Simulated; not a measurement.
System: a slab cut from HgF₂ (slab content Hg₄F₈), space group Fm-3m (No. 225).

Structure:
```
CELL_PARAMETERS angstrom
0.00000 2.82209 2.82209
2.82209 0.00000 2.82209
2.82209 2.82209 0.00000
ATOMIC_POSITIONS crystal
Hg 0.00000 0.00000 0.00000
F 0.25000 0.25000 0.25000
F 0.75000 0.75000 0.75000
```

Calculation: spacing and rumpling of the atomic planes of a slab cut from the relaxed bulk cell along the Miller plane (conventional indices), bottom to top, after all atoms relax, plane waves with PAW datasets, Γ-centred k mesh. Level: PBE, no spin polarisation.

space group in which the indices count 225; Miller index h 1; Miller index k 1; Miller index l 1; top plane F; bottom plane F; planes 12; surface cell (1, 1); slab thickness as cut 11.41 Å; vacuum 15 Å; surface area 13.79 Å²; surface a 3.991 Å; surface b 3.991 Å; surface angle 120 °; slab atoms 12; wave cutoff 420 eV; k mesh 9×9×1; occupations Gaussian; smearing width 0.05 eV; boundary dipole corrected.

Predict the spacing change of each pair of planes. The cases: 1–2; 2–3; 3–4; 4–5; 5–6; 6–7; 7–8; 8–9; 9–10; 10–11; 11–12.

The least value, −0.031 Å, is that of 1–2 and 11–12, and the largest, 0.033 Å, that of 3–4 and 9–10.

```csv
pair of planes,spacing change (Å),spacing to next (Å),content of the two planes
1–2,-0.031,0.783,F and Hg
2–3,-0.008,0.807,Hg and F
3–4,0.033,1.662,F and F
4–5,-0.008,0.807,F and Hg
5–6,-0.002,0.813,Hg and F
6–7,0.005,1.634,F and F
7–8,-0.002,0.813,F and Hg
8–9,-0.008,0.807,Hg and F
9–10,0.033,1.662,F and F
10–11,-0.008,0.807,F and Hg
11–12,-0.031,0.783,Hg and F
```

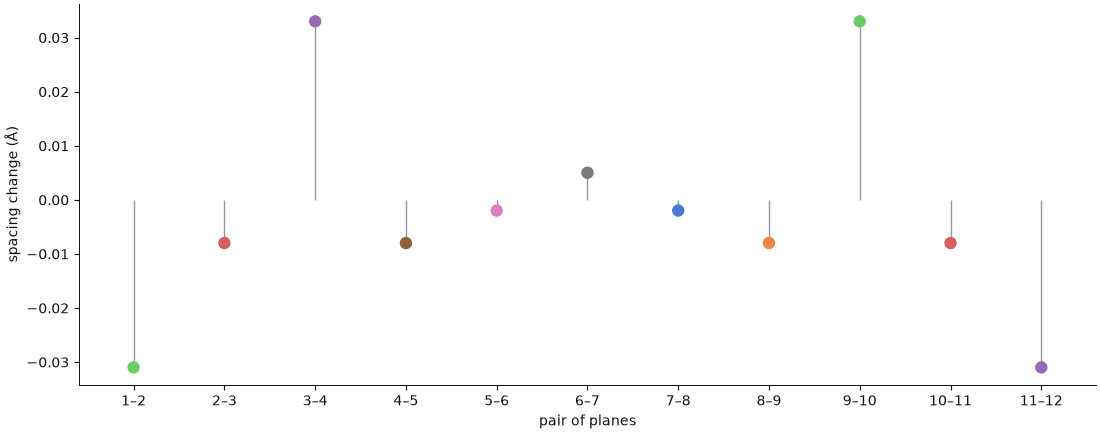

Limits of the calculation: an odd k mesh misses midpoints of the zone edge, so gap and band edges can be off; no spin-orbit coupling, which matters for these elements; xc potential rough in thin density.

Wall-clock times: PBE cell relaxation (3 atoms), 6.6 s; PBE single point (2 runs, 3 to 12 atoms), 1.4 to 21 s each; PBE relaxation (12 atoms), 63 s. They ran on 2 threads of Arm Neoverse V2. Launch command: `dft run input.yaml --threads 2 --pin off --max-ram 5632MiB --backend cpu --events-out ev --progress --plain --runs-dir out`. The times give a sense of scale, and aren't a controlled comparison. The hosts were shared, and the program was a development build.
